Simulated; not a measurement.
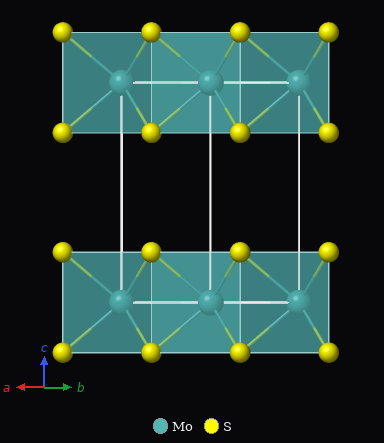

Drawn in the polyhedral manner and seen along [110]. Thin lines show the conventional unit cell, with boundary atoms drawn in all their periodic places. A few atoms beyond the faces are included.

Lattice: a = 3.171 Å, b = 3.171 Å, c = 6.810 Å, α = 90.00°, β = 90.00°, γ = 120.00°.

Pairs joined by sticks: Mo–S up to 3.03 Å (cut-off distances).

The composition is MoS2.

**How many neighbours does S have, and of what kind?**

Each S has three Mo in a trigonal pyramidal arrangement at about 2.4 Å.

**What are the neighbours of Mo?**

Each Mo has six S in a trigonal prismatic arrangement at about 2.4 Å. Not all metal-metal contacts are counted.

**Describe the bonded network.**

The bonds build MoS2 layers parallel to (001).

**Describe the polyhedral units and how they are joined.**

The polyhedra are MoS6 trigonal prisms; they share edges.

The structure was taken from a structure listed in the Materials Project. Earlier steps of the study may have refined or changed the cell and positions. A calculation with the program used it as input.

Cost: the HSE06 single point behind this (3 atoms in its input) took 18 s on 4 threads of Intel Xeon 6975P-C (Granite Rapids), with a peak memory of 1.4 GiB. The host was shared, so the time is rough. The program was a development build.
